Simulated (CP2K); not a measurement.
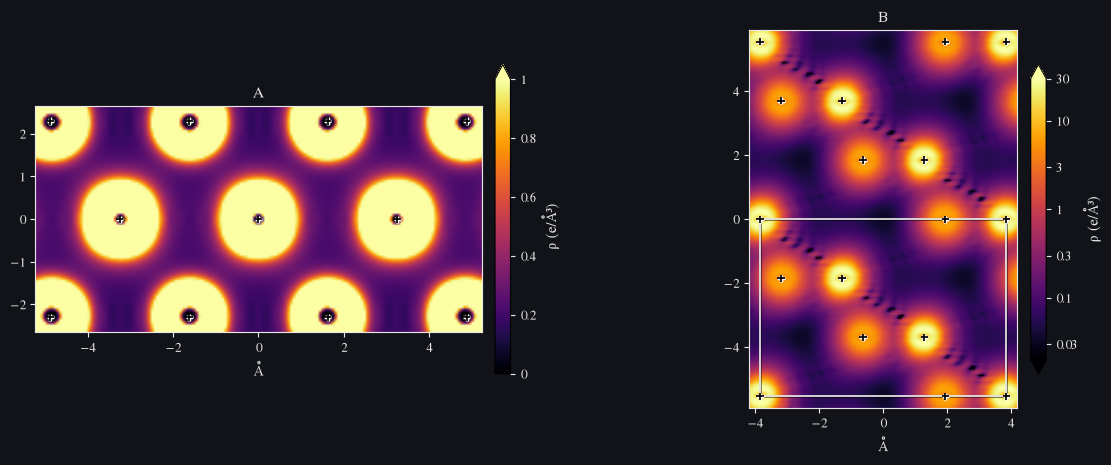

The valence pseudo-density of 2 systems, each on a plane through atoms (crosses mark nuclei in the plane).

Computed with Kohn-Sham DFT of a periodic cell, PBEsol, GTH-PBE with UZH-TZVP basis (CP2K 2026.2).

System 1: CoO, the (110) plane of the conventional cell. Space group R3m; a structure from a database of computed crystals, not necessarily the ambient phase; computed pressure about −5 GPa in this cell; spin-polarised.

```xyz
6
Lattice="0.0000 1.8581 -2.6107 -1.6228 0.9050 2.6107 6.2458 3.6682 2.6107" Properties=species:S:1:pos:R:3 pbc="T T T"
Co    1.5346    2.7594   -0.0027
Co    3.0756    3.6644    2.6081
Co    6.2394    3.6644    2.6081
O    -0.0141    1.8498   -0.6500
O     1.5269    2.7549    1.9607
O     4.6907    2.7549    1.9607
```

System 2: ZrRu, the (11̄0) plane of the conventional cell. Space group Pm-3m.

Match each panel to its system.

Answer. Panel A is system 2, ZrRu: the plane holds Ru and Zr. Zr–Ru (2.82 Å): ρ is about 0.3 e/Å³ halfway. Panel B is system 1, CoO: the plane holds Co and O. Co–O (1.91 Å): ρ is about 0.66 e/Å³ halfway.

Of two timed runs behind this (PBEsol single point; inputs of 2 atoms), the shorter took 1.8 min of wall time and the longer 10 min, on one thread of Arm Neoverse V1 or Arm Neoverse V2. Launch command of the longer: `OMP_NUM_THREADS=1 cp2k.psmp -i coo_scf.inp -o coo_scf.out`. The hosts were shared with other jobs, which can slow a run.
